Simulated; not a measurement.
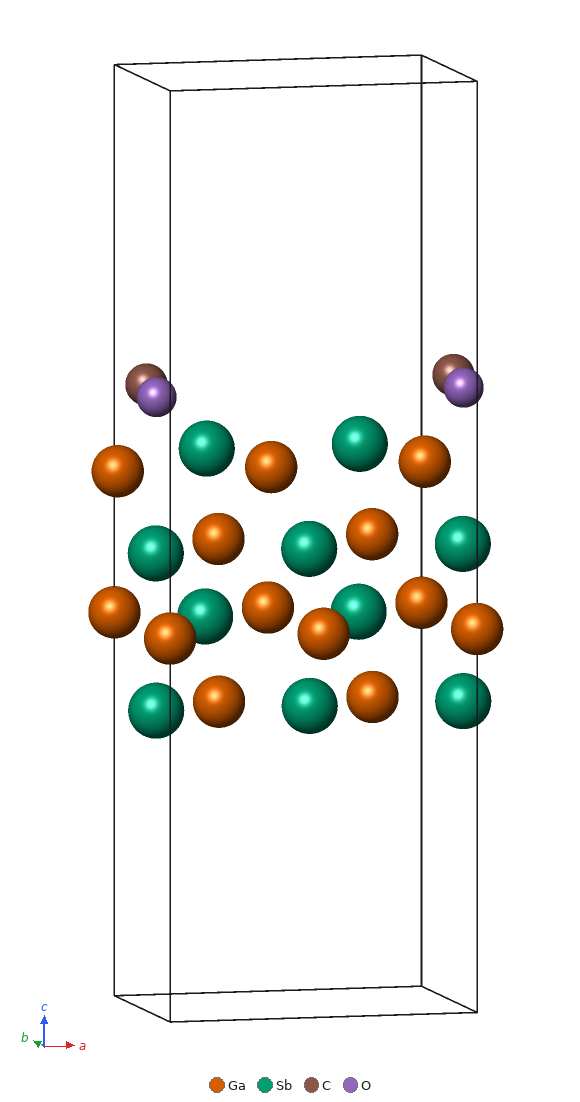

Crystal structure, spheres-only style, seen from the side at a slight tilt. The simulation cell is outlined; an atom on or near a face, edge or corner is repeated at each equivalent position.

Ga8Sb8CO, a = 8.67 Å, b = 6.13 Å, c = 25.65 Å, α = 90.00°, β = 90.00°, γ = 90.00°.

Electronic-structure method: DFT PBE+D3(BJ), scalar-relativistic, plane waves, PAW. Parameters: a 420 eV plane-wave basis, k-point mesh 2×3×1, Gaussian smearing of 0.1 eV, no spin polarisation.

> What is the electronic character?

A semiconductor at this level, with a gap of 0.30 eV on the k-mesh (the true edges may lie between mesh points, so the gap can be somewhat smaller).

It derives from a structure as deposited in the Crystallography Open Database, from which, or from its relaxed cell, a slab was cut and an adsorbate added. The atoms were relaxed in a fixed cell with DFT PBE+D3(BJ), scalar-relativistic, plane waves, PAW, but for eight held in place.

Some atoms were held in place while the others relaxed, and force components of up to 1.2 eV/Å remain on the held ones.

Time and hardware: the PBE+D3(BJ) relaxation behind this (18 atoms in its input) took 11 min of wall time on 4 threads of Arm Neoverse V1, with a peak memory of 3.1 GiB. The host was shared, so the time is rough. The program was a development build.
